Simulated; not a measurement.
# ZnAg: one change and its effect

System: ZnAg (Pm-3m, 2 atoms in the cell).
Method of the first run: DFT, PBEsol, PAW with the program's default frozen-core files, scalar-relativistic; relaxation of cell and atoms, no spin polarisation.

The structure derives from an entry of the Crystallography Open Database. Text and figures count atoms from 1; the logs count them from 0 in places.

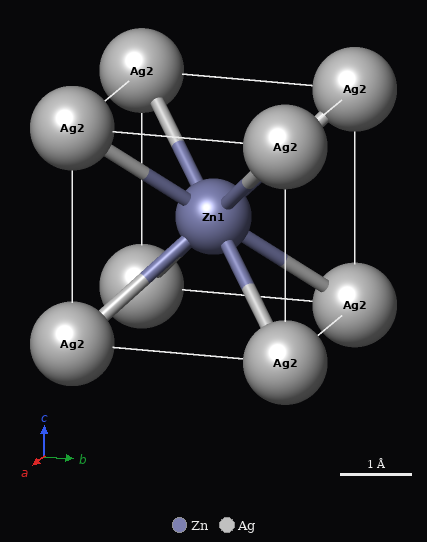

The input geometry (ball-and-stick view of the cell of the calculation, seen slightly off an axis; atoms are numbered from 1 in the order of the input). Near neighbours in the crystal (not all of them lie inside the picture): Zn has 8 Ag at 2.73 Å; Ag has 8 Zn at 2.73 Å.

Input, the first run:
```yaml
crystal:
  lattice:
    - [3.156, 0.0, 0.0]
    - [0.0, 3.156, 0.0]
    - [0.0, 0.0, 3.156]
  atoms:
    - { symbol: Zn, position: [0.5, 0.5, 0.5] }
    - { symbol: Ag, position: [0.0, 0.0, 0.0] }
kpoints:
  mp_grid: { grid: [16, 16, 16] }
scf:
  occupations: { method: fermi_dirac, width: 0.05 }
hamiltonian:
  xc: pbesol
  pseudopotentials: { kind: paw }
relax:
  f_tol: 0.002
  max_steps: 80
  cell: {}
output:
  forces: true
  stress: true
```

Command:
```bash
dft run input.yaml --threads 1 --pin off --max-ram 2560MiB --backend cpu --events-out ev --progress --plain --runs-dir out
```

Hardware: 1 thread of Arm Neoverse V1, 24 GiB of memory available, shared host.

Output, shortened to warnings, some set-up lines, iterations and results (the first run):
```
Basis set: ecut = 420 eV, 619 PW (Γ), exchange–correlation on 48×48×48 points (8 copies of the dense FFT grid, shifted against one another)
Symmetry: 48 space group operations
k-points: 165 of 4096
Initial density: superposition of atomic densities (neutral atoms: chi_scale 0, normalization atom), corrected by the library's trained network
[...]
SCF iter   1: F=—  HF=-10803.274728 eV  |F-HF|=—  |Δ(HF+E_count)|=         —  Δρ=8.06e-3  dr2=1.72e-2  ethr=1.77e-3  ⟨swp⟩=5.6  Hψ=13981  notcnv=0
SCF iter   2: F=—  HF=-10803.270797 eV  |F-HF|=—  |Δ(HF+E_count)|=   3.93e-3  Δρ=1.76e-3  dr2=7.70e-4  ethr=5.54e-5  ⟨swp⟩=2.9  Hψ=7544  notcnv=0  defer=48
SCF iter   3: F=—  HF=-10803.270660 eV  |F-HF|=—  |Δ(HF+E_count)|=   1.37e-4  Δρ=1.54e-3  dr2=4.25e-4  ethr=2.48e-6  ⟨swp⟩=2.0  Hψ=5133  notcnv=0  defer=48
SCF iter   4: F=—  HF=-10803.270554 eV  |F-HF|=—  |Δ(HF+E_count)|=   1.06e-4  Δρ=3.75e-4  dr2=1.31e-5  ethr=1.37e-6  ⟨swp⟩=2.0  Hψ=5063  notcnv=0  defer=48
SCF iter   5: F=—  HF=-10803.270546 eV  |F-HF|=—  |Δ(HF+E_count)|=   8.30e-6  Δρ=1.49e-4  dr2=1.81e-6  ethr=4.23e-8  ⟨swp⟩=2.0  Hψ=5121  notcnv=0  defer=48
[... 28 lines ...]
SCF iter   4: F=—  HF=-10803.284945 eV  |F-HF|=—  |Δ(HF+E_count)|=   9.23e-8  Δρ=8.59e-6  dr2=1.93e-8  ethr=3.39e-10  ⟨swp⟩=2.0  Hψ=5158  notcnv=0
SCF iter   5: F=—  HF=-10803.284945 eV  |F-HF|=—  |Δ(HF+E_count)|=   4.75e-9  Δρ=2.22e-6  dr2=5.57e-10  ethr=6.22e-11  ⟨swp⟩=2.4  Hψ=4922  notcnv=0
SCF iter   6: F=-10803.284945 eV  HF=-10803.284945 eV  |F-HF|=0.00e0  |Δ(HF+E_count)|=  3.09e-10  Δρ=1.61e-7  dr2=2.80e-12  ethr=1.00e-12  ⟨swp⟩=4.2  Hψ=15564  notcnv=0
SCF 5 converged in 6 iterations: F = -10803.284945 eV  dr2 = 2.80e-12
relax step   5: F+E_penalty+E_count = -10803.28494501 eV  Δ(F+E_penalty+E_count) = +5.398e-4 eV  max|allowed force component| = 1.446e-30 eV/Å  Δτ_max = 0.0000 Å  P = +0.008 …
basis re-selected at this cell: Δ(F+E_penalty+E_count) = +5.398e-4 eV, ΔP = +0.010 GPa vs the last step (what re-selecting the basis moved, of the pressure what is left beyond the Pulay correction that the steps carried, after the strain that the cell walked since its last selection, with what the …
SCF converged after 6 iterations
Free energy (F): -10803.284945 eV
Harris-Foulkes:  -10803.284945 eV  (|F-HF|=0.00e0)
Internal energy: -10803.279968 eV  (E = F + TS)
E sigma→0 (E₀):  -10803.282456 eV
Entropy (-TS):   -0.004977 eV (-2.489 meV/atom)
Fermi energy:    15.593362 eV
--- Per-component energies (eV) ---
  E_band       = -176.926401
  E_kinetic    = 658.917121
  E_local      = -3681.643403  (includes V_loc(G=0)·N_el)
  E_nonlocal   = 694.600464
  E_hartree    = 1621.255382
  E_xc         = -320.611034
  E_vxc        = -288.530571  (∫ρ·V_xc dr)
  E_paw        = -5622.693399  (= ΣΔE_a)
  E_vpaw       = -802.780671  (= ΣTr[D̂ρ^β])
  E_aug_tail   = -0.000100  (compensation charges beyond the density's cutoff)
  E_ewald      = -4154.225094
  E_core_change = 1.120094  (= ΣΔE_core)
  E_smearing   = -0.004977  (= −TS)
  E_closure    = -0.000000  (closes the sum)
  Σ components = -10803.284945   (vs F -10803.284945, Δ=0.00e0)
--- Forces (eV/Å), atoms counted from 1 ---
  atom   1  Zn    -0.00000000     0.00000000    -0.00000000
  atom   2  Ag    -0.00000000     0.00000000    -0.00000000
  max |Σ_I F_I| component: 4.47e-30 eV/Å
--- Stress (GPa, compression-positive) ---
        0.007691       0.000000      -0.000000
        0.000000       0.007691      -0.000000
       -0.000000      -0.000000       0.007691
  P = ⅓ Tr σ = 0.0077 GPa (0.077 kbar)
--- Relaxed structure (4 steps of the walk, 4 accepted, 1 SCFs on fresh bases) ---
  F+E_penalty+E_count = -10803.28494501 eV   max|allowed force component| = 1.446e-30 eV/Å   (the final SCF, on the basis selected at the relaxed cell)
  cell:  # Å, volume = 30.2858 Å³
    - [3.1170701428065892, -5.456801509097168e-34, 3.2098832406453932e-34]
    - [-8.024708101613482e-34, 3.1170701428065892, 6.419766481290786e-35]
    - [5.135813185032629e-34, 6.419766481290786e-35, 3.1170701428065892]
  atoms:
    - { symbol: Zn, position: [0.5, 0.5, 0.5] }
    - { symbol: Ag, position: [8.32252916232019e-38, 3.1783539691603863e-37, -1.3297202038887073e-47] }
```

The input of the second run differs as follows (lines with − go, lines with + come):
```diff
+  hubbard: { sites: [{ species: Ag, l: d, u_eff: 3.0 }], double_counting: fll }
```

Predict how the results change.

The total energies belong to different models, so their difference says nothing on which is more stable or more accurate. The volume per atom goes from 15.14 to 15.27 Å³. The SCF takes 24 iterations over all geometry steps against 28. The two runs start from different initial densities, which also moves the count.

Output, shortened to warnings, some set-up lines, iterations and results (the second run):
```
Basis set: ecut = 420 eV, 619 PW (Γ), exchange–correlation on 48×48×48 points (8 copies of the dense FFT grid, shifted against one another)
Symmetry: 48 space group operations
k-points: 165 of 4096
Initial density: superposition of atomic densities (chi_scale 0.1, normalization cell, long waves kept (reshape's long-wave potential 0.00 eV rms))
[...]
SCF iter   1: F=—  HF=-10803.760584 eV  |F-HF|=—  |Δ(HF+E_count)|=         —  Δρ=8.54e-2  dr2=2.63e0  ethr=3.10e-3  ⟨swp⟩=5.4  Hψ=13682  notcnv=0
SCF iter   2: F=—  HF=-10803.135973 eV  |F-HF|=—  |Δ(HF+E_count)|=   6.25e-1  Δρ=2.65e-2  dr2=2.36e-1  ethr=3.10e-3  ⟨swp⟩=2.4  Hψ=6800  notcnv=0  defer=43
SCF iter   3: F=—  HF=-10803.068999 eV  |F-HF|=—  |Δ(HF+E_count)|=   6.70e-2  Δρ=9.18e-3  dr2=1.13e-2  ethr=7.62e-4  ⟨swp⟩=2.0  Hψ=5334  notcnv=0  defer=49
SCF iter   4: F=—  HF=-10803.070363 eV  |F-HF|=—  |Δ(HF+E_count)|=   1.36e-3  Δρ=2.81e-3  dr2=2.04e-3  ethr=3.65e-5  ⟨swp⟩=2.0  Hψ=6500  notcnv=0  defer=49
SCF iter   5: F=—  HF=-10803.069677 eV  |F-HF|=—  |Δ(HF+E_count)|=   6.85e-4  Δρ=1.19e-3  dr2=2.02e-4  ethr=6.59e-6  ⟨swp⟩=2.0  Hψ=5762  notcnv=0  defer=49
[... 22 lines ...]
SCF iter   4: F=—  HF=-10803.078196 eV  |F-HF|=—  |Δ(HF+E_count)|=   4.03e-8  Δρ=7.53e-6  dr2=1.53e-8  ethr=1.59e-10  ⟨swp⟩=2.0  Hψ=5172  notcnv=0
SCF iter   5: F=—  HF=-10803.078196 eV  |F-HF|=—  |Δ(HF+E_count)|=   4.07e-9  Δρ=1.63e-6  dr2=3.08e-10  ethr=4.95e-11  ⟨swp⟩=2.7  Hψ=5507  notcnv=0
SCF iter   6: F=-10803.078196 eV  HF=-10803.078196 eV  |F-HF|=1.82e-12  |Δ(HF+E_count)|=  1.51e-10  Δρ=8.52e-8  dr2=1.01e-12  ethr=1.00e-12  ⟨swp⟩=3.8  Hψ=15087  notcnv=0
SCF 4 converged in 6 iterations: F = -10803.078196 eV  dr2 = 1.01e-12
relax step   4: F+E_penalty+E_count = -10803.07819637 eV  Δ(F+E_penalty+E_count) = +4.194e-4 eV  max|allowed force component| = 2.432e-30 eV/Å  Δτ_max = 0.0000 Å  P = -0.039 …
basis re-selected at this cell: Δ(F+E_penalty+E_count) = +4.194e-4 eV, ΔP = +0.008 GPa vs the last step (what re-selecting the basis moved, of the pressure what is left beyond the Pulay correction that the steps carried, after the strain that the cell walked since its last selection, with what the …
SCF converged after 6 iterations
Free energy (F): -10803.078196 eV
Harris-Foulkes:  -10803.078196 eV  (|F-HF|=1.82e-12)
Internal energy: -10803.073061 eV  (E = F + TS)
E sigma→0 (E₀):  -10803.075628 eV
Entropy (-TS):   -0.005136 eV (-2.568 meV/atom)
Fermi energy:    15.345451 eV
--- Per-component energies (eV) ---
  E_band       = -192.502765
  E_kinetic    = 659.671763
  E_local      = -3704.876933  (includes V_loc(G=0)·N_el)
  E_nonlocal   = 695.339951
  E_hartree    = 1632.170173
  E_xc         = -320.456309
  E_vxc        = -288.324308  (∫ρ·V_xc dr)
  E_hubbard    = 0.185291  (on-site DFT+U / exact-exchange correction)
  E_vhub       = -14.441522  (the Hubbard potential's part of the band-sum identity)
  E_paw        = -5623.583155  (= ΣΔE_a)
  E_vpaw       = -804.211909  (= ΣTr[D̂ρ^β])
  E_aug_tail   = -0.000142  (compensation charges beyond the density's cutoff)
  E_ewald      = -4142.643793
  E_core_change = 1.120094  (= ΣΔE_core)
  E_smearing   = -0.005136  (= −TS)
  E_closure    = -0.000000  (closes the sum)
  Σ components = -10803.078196   (vs F -10803.078196, Δ=0.00e0)
--- Forces (eV/Å), atoms counted from 1 ---
  atom   1  Zn     0.00000000    -0.00000000     0.00000000
  atom   2  Ag    -0.00000000     0.00000000    -0.00000000
  max |Σ_I F_I| component: 4.60e-30 eV/Å
--- Stress (GPa, compression-positive) ---
       -0.038740       0.000000      -0.000000
        0.000000      -0.038740      -0.000000
       -0.000000      -0.000000      -0.038740
  P = ⅓ Tr σ = -0.0387 GPa (-0.387 kbar)
Occupation matrices written to [file]
--- Relaxed structure (3 steps of the walk, 3 accepted, 1 SCFs on fresh bases) ---
  F+E_penalty+E_count = -10803.07819637 eV   max|allowed force component| = 2.432e-30 eV/Å   (the final SCF, on the basis selected at the relaxed cell)
  cell:  # Å, volume = 30.5406 Å³
    - [3.1257843182248175, -1.925929944387236e-34, -3.851859888774472e-34]
    - [-1.925929944387236e-34, 3.1257843182248175, 0.0]
    - [-3.851859888774472e-34, 0.0, 3.1257843182248175]
  atoms:
[...]
```

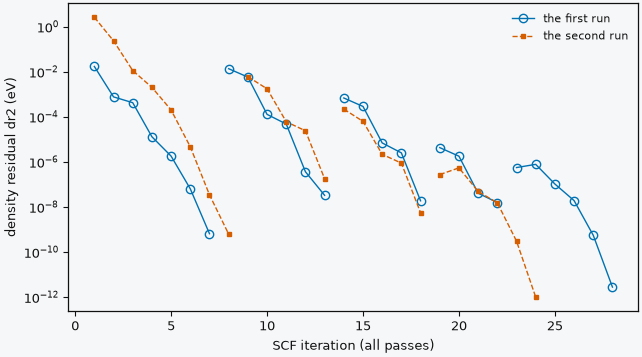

Convergence of the two runs: density residual dr2 against the SCF iteration. A break in a curve parts two SCF passes. The first run takes 28 iterations in all, and the second run takes 24.

The two runs side by side:

| quantity | the first run | the second run |
| --- | --- | --- |
| outcome | converged | converged |
| free energy per atom (eV) | −5401.6425 | −5401.5391 |
| energy per atom, smearing taken to zero (eV) | −5401.6412 | −5401.5378 |
| pressure (GPa) | 0.01 | −0.04 |
| volume per atom (Å³) | 15.14 | 15.27 |
| largest force (eV/Å) | 0.000 | 0.000 |
| SCF iterations | 28 | 24 |
| irreducible k-points | 165 | 165 |
| wall time (shared host) | 25 s | 33 s |
